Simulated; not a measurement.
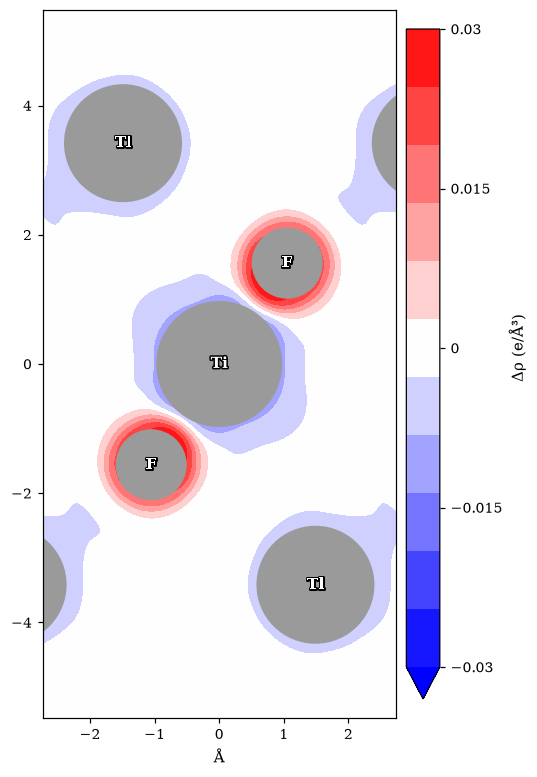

TiTl$_{2}$F$_{6}$: difference of two self-consistent densities at the same geometry, ρ(r2SCAN+U) − ρ(PBE+U), on the (110) plane of the conventional cell. Grey discs cover the cores, where the PAW densities can't be compared. Cores are masked to 1.0 Å (Ti), 0.9 Å (Tl) and 0.6 Å (F).

Space group P-3m1. Effective Hubbard U: 4.0 eV on Ti d. Spin-orbit coupling, left out here, splits and shifts the levels of such heavy elements, by tenths of an eV up to several eV. The cell comes from a database of computed structures, not from a measurement.

Both runs: unnamed code, scalar-relativistic, plane waves and PAW, same cutoff, k-points and PAW files (made with PBE).

```cif
data_structure
_symmetry_space_group_name_H-M 'P 1'
_symmetry_Int_Tables_number 1
_cell_length_a 5.9191
_cell_length_b 5.9191
_cell_length_c 4.7642
_cell_angle_alpha 90.000
_cell_angle_beta 90.000
_cell_angle_gamma 120.000
_cell_volume 144.55
loop_
_atom_site_label
_atom_site_type_symbol
_atom_site_fract_x
_atom_site_fract_y
_atom_site_fract_z
_atom_site_occupancy
Ti1 Ti 0.00000 0.00000 0.00000 1
Tl1 Tl 0.66667 0.33333 0.31259 1
Tl2 Tl 0.33333 0.66667 0.68741 1
F1 F 0.84779 0.15221 0.77892 1
F2 F 0.84779 0.69558 0.77892 1
F3 F 0.30442 0.15221 0.77892 1
F4 F 0.15221 0.84779 0.22108 1
F5 F 0.15221 0.30442 0.22108 1
F6 F 0.69558 0.84779 0.22108 1
```

Question: What differs between the two levels of theory?

Answer: Against PBE+U, and outside the masked cores, the largest gain lies at the edge of the masked core of F, and the largest loss lies at the edge of the masked core of Ti.
- Bader charges are Ti +2.55, Tl +0.90 and F −0.73 e with PBE+U and Ti +2.64, Tl +0.92 and F −0.75 e with r2SCAN+U.
- At this volume the pressure is 4 GPa with PBE+U and 0 GPa with r2SCAN+U.
- The gap on the mesh is 4.14 eV with PBE+U and 4.43 eV with r2SCAN+U.

Run times: 86 s (r2SCAN+U) and 75 s (base cell), on 2 threads of Arm Neoverse N1, on a shared host.
